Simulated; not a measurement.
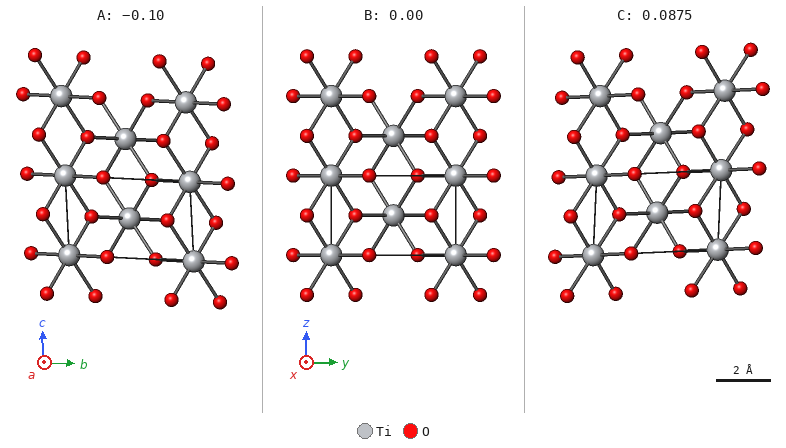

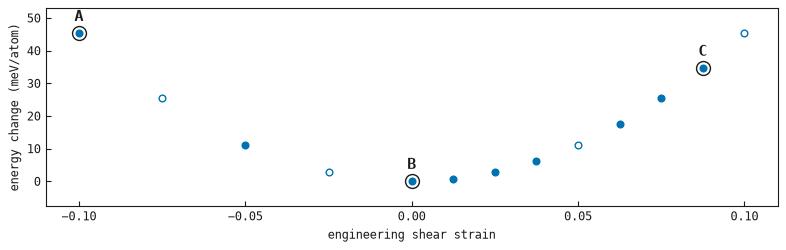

Solid TiO2 (P4_2/mnm): the cell is strained in shear in the yz plane, with the atoms kept at their fractional coordinates. x, y and z are the Cartesian axes of the input. The lettered frames are marked on the plot. Hollow markers are points alike by symmetry, not computed again. A ball-and-stick model of the cell of the calculation, repeated 1 × 1 × 2 with one cell outlined, seen along the a axis.

Method: DFT PBE, scalar-relativistic, plane waves, PAW. Settings: plane-wave cutoff 420 eV; k-point mesh 6 × 6 × 10; occupations gaussian; smearing width 0.05 eV; no spin polarisation. Energies (free energies at the smearing named) are counted from the relaxed crystal.

> What does the scan show?

The lowest computed point lies at the strain 0.00 (0.0 meV/atom). The end points stand at 45.3 meV/atom (−0.10) and 45.3 meV/atom (0.10). The curvature at zero strain, (1/V) d²E/dε², is about 130 GPa; it is C₄₄ with clamped ions. The distortion takes the space group from P4_2/mnm to P2_1/c. At the strain −0.10 the cell of the drawing goes b 4.643 → 4.649 Å, c 2.964 → 2.968 Å, α 90.0° → 95.7°.

Cost: 9 of the runs behind this (PBE single point; inputs of 6 atoms) took 8 to 26 s of wall time each (median 17 s), on one thread of AMD EPYC 7R43 (Zen 3). Launch command: `dft run input.yaml --threads 1 --pin off --max-ram 2560MiB --backend cpu --events-out ev --progress --plain --runs-dir out`. The hosts were shared with other jobs. The program was a development build.
